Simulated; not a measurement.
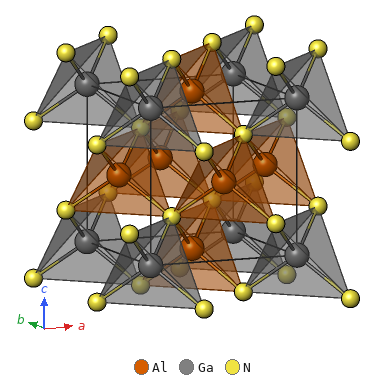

System: Al₃GaN₄, space group P-43m (No. 215). The picture shows the conventional cell.

Starting cell:
```
CELL_PARAMETERS angstrom
4.37022 0.00000 0.00000
0.00000 4.37022 0.00000
0.00000 0.00000 4.37022
ATOMIC_POSITIONS crystal
Al 0.50000 0.50000 0.00000
Al 0.50000 0.00000 0.50000
Al 0.00000 0.50000 0.50000
Ga 0.00000 0.00000 0.00000
N 0.74489 0.74489 0.25511
N 0.74489 0.25511 0.74489
N 0.25511 0.74489 0.74489
N 0.25511 0.25511 0.25511
```

How it was computed, with an electronic-structure code: infrared-active and silent optical phonons at the zone centre of an insulator with atoms at rest in the given cell, intensity summed over the level, zero macroscopic field, imaginary frequencies are negative; PAW. Level: LDA, no spin polarisation.

wave cutoff 420 eV; k mesh 6×6×6; occupations fixed; pressure 0 GPa.

Describe the result: the infrared spectrum of the zone-centre phonons.

The strongest infrared line is at 673.6 cm⁻¹, followed by 622.9 (86 % of it) and 528.4 (9 % of it).

| frequency (cm⁻¹) | degeneracy | infrared ((D/Å)²/amu) |
| --- | --- | --- |
| 248.4 | 3 | 0.532 |
| 334.7 | 3 | 0 |
| 528.4 | 3 | 8.26 |
| 622.9 | 3 | 82.1 |
| 671.3 | 3 | 0 |
| 673.6 | 3 | 95.1 |
| 701.9 | 1 | 0 |
| 716.8 | 2 | 0 |

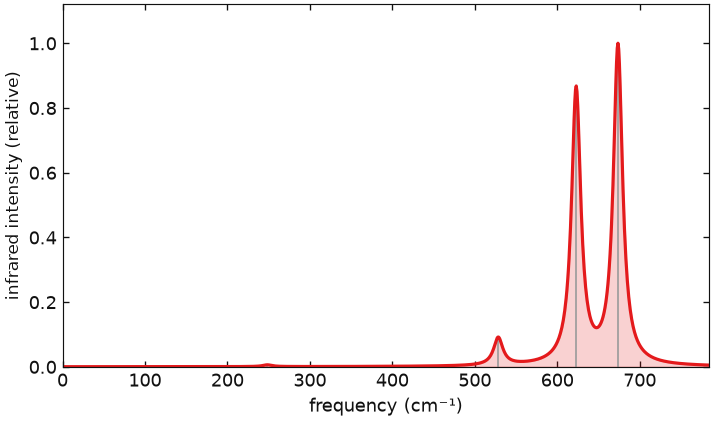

Lines are broadened by Lorentzians of 13 cm⁻¹ full width; the spectrum is scaled to its strongest line. These are zero-field (TO) frequencies; inactive modes don't show.

A run of the LDA phonon calculation behind this took 92 s (wall time) on 2 threads of Intel Xeon at 2.7 GHz, with a peak memory of 1.4 GiB. Launch command: `dft run input.yaml --threads 2 --pin off --max-ram 7168MiB --backend cpu --events-out ev --progress --plain --runs-dir out`. The host was shared, so the time is rough. The program was a development build.
